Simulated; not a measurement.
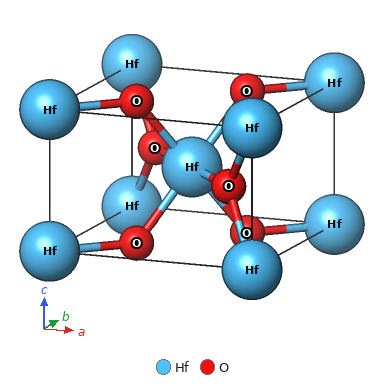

System: HfO₂, space group P4_2/mnm (No. 136). The picture shows the cell.

Structure:
```yaml
crystal:
  lattice:
    - [4.83820, 0.00000, 0.00000]
    - [0.00000, 4.83820, 0.00000]
    - [0.00000, 0.00000, 3.22035]
  atoms:
    - { symbol: Hf, position: [0.00000, 0.00000, 0.00000] }
    - { symbol: Hf, position: [0.50000, 0.50000, 0.50000] }
    - { symbol: O, position: [0.19492, 0.80508, 0.50000] }
    - { symbol: O, position: [0.30508, 0.30508, 0.00000] }
    - { symbol: O, position: [0.69492, 0.69492, 0.00000] }
    - { symbol: O, position: [0.80508, 0.19492, 0.50000] }
```

How it was computed, with an electronic-structure code: one atom of a crystal moved along a line, all else fixed, by plane-wave density functional theory with PAW datasets, free energies less that of the undisturbed cell; scalar-relativistic. Level: r2SCAN, no spin polarisation.

```
       setting                              value
   wave cutoff                             500 eV
        k mesh                              6×6×8
   occupations                           Gaussian
smearing width                            0.05 eV
       k shift             (0, 0, 0) (mesh steps)
         start                            relaxed
    moved atom                                  1
     direction  (0, 0, 1) (Cartesian unit vector)
```

What does the calculation give for the energy change against displacement? The displacement takes the values −0.20, −0.10, 0.00, 0.05, 0.15 Å.

The energy rises on both sides of the starting structure, which is therefore the lowest of these points. The energy change is 0.1877 eV/cell at displacement −0.20 Å and 0.0988 eV/cell at 0.15 Å; the lowest computed point is at displacement 0.00 Å (0.0000 eV/cell), and no other minimum shows.

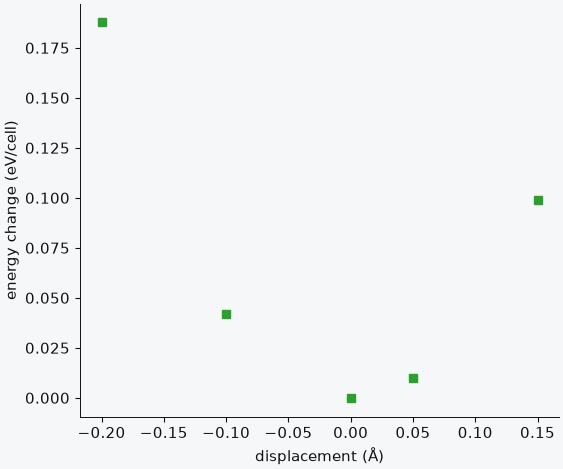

Time and hardware: 5 of the runs behind this (r2SCAN single point; inputs of 6 atoms) took 44 to 76 s of wall time each (median 50 s), on one thread of Intel Xeon Platinum 8259CL (Skylake/Cascade Lake). Launch command: `dft run input.yaml --threads 1 --pin off --max-ram 2560MiB --backend cpu --events-out ev --progress --plain --runs-dir out`. The hosts were shared with other jobs. The program was a development build.
